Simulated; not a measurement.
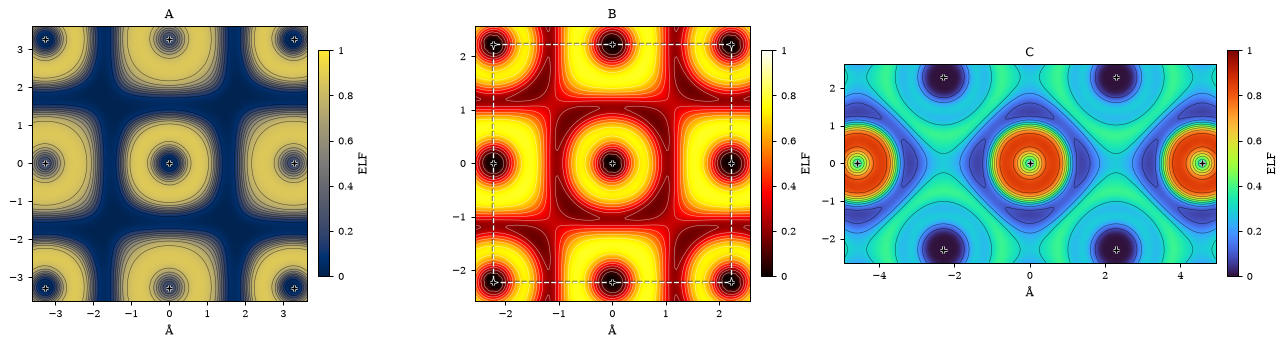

The electron localisation function of 3 systems, each on a plane through atoms (crosses mark nuclei in the plane).

All numbers below come from an electronic-structure code, DFT, PBEsol, PAW with the program's default frozen-core files, scalar-relativistic.

System 1: TaC, the (100) plane of the conventional cell. Space group Fm-3m; computed pressure about −3 GPa in this cell; computed without spin polarisation.

```
Ta C
1.0
     4.45400    0.00000    0.00000
     0.00000    4.45400    0.00000
     0.00000    0.00000    4.45400
Ta C
4 4
Direct
  0.00000 0.00000 0.00000
  0.50000 0.50000 0.00000
  0.50000 0.00000 0.50000
  0.00000 0.50000 0.50000
  0.50000 0.00000 0.00000
  0.00000 0.50000 0.00000
  0.00000 0.00000 0.50000
  0.50000 0.50000 0.50000
```

System 2: RbCl, the (010) plane of the conventional cell. Space group Fm-3m.

```
CELL_PARAMETERS angstrom
6.54800 0.00000 0.00000
0.00000 6.54800 0.00000
0.00000 0.00000 6.54800
ATOMIC_POSITIONS crystal
Rb 0.00000 0.00000 0.00000
Rb 0.50000 0.50000 0.00000
Rb 0.50000 0.00000 0.50000
Rb 0.00000 0.50000 0.50000
Cl 0.50000 0.00000 0.00000
Cl 0.00000 0.50000 0.00000
Cl 0.00000 0.00000 0.50000
Cl 0.50000 0.50000 0.50000
```

System 3: YIn3, the (001) plane of the conventional cell. Space group Pm-3m.

```xyz
4
Lattice="4.5846 0.0000 0.0000 0.0000 4.5846 0.0000 0.0000 0.0000 4.5846" Properties=species:S:1:pos:R:3 pbc="T T T"
Y     0.0000    0.0000    0.0000
In    0.0000    2.2923    2.2923
In    2.2923    0.0000    2.2923
In    2.2923    2.2923    0.0000
```

> Match each panel to its system.

Panel A is system 2, RbCl: the plane holds Rb and Cl. Rb–Cl (3.27 Å): the ELF is about 0.05 at the midpoint: a largely ionic contact. Panel B is system 1, TaC: the plane holds Ta and C. Ta–C (2.23 Å): the ELF peaks at about 0.75 in the valence shell of C, 0.7 Å from its nucleus, and is about 0.25 at the midpoint. Panel C is system 3, YIn3: the plane holds Y and In. Y–In (3.24 Å): the ELF is about 0.25 at the midpoint and 0.10 at its lowest between the atoms; no shared electron pair shows on this line.

Run times: 3 timed runs behind this (inputs of 2 to 4 atoms) needed 4.4 to 9.9 s of wall time each, on one thread of Arm Neoverse V1 or Arm Neoverse V2. Launch command of the longest: `dft run input.yaml --threads 1 --pin off --max-ram 4096MiB --backend cpu --events-out ev --progress --plain --runs-dir out`. The hosts were shared with other jobs. The program was a development build.
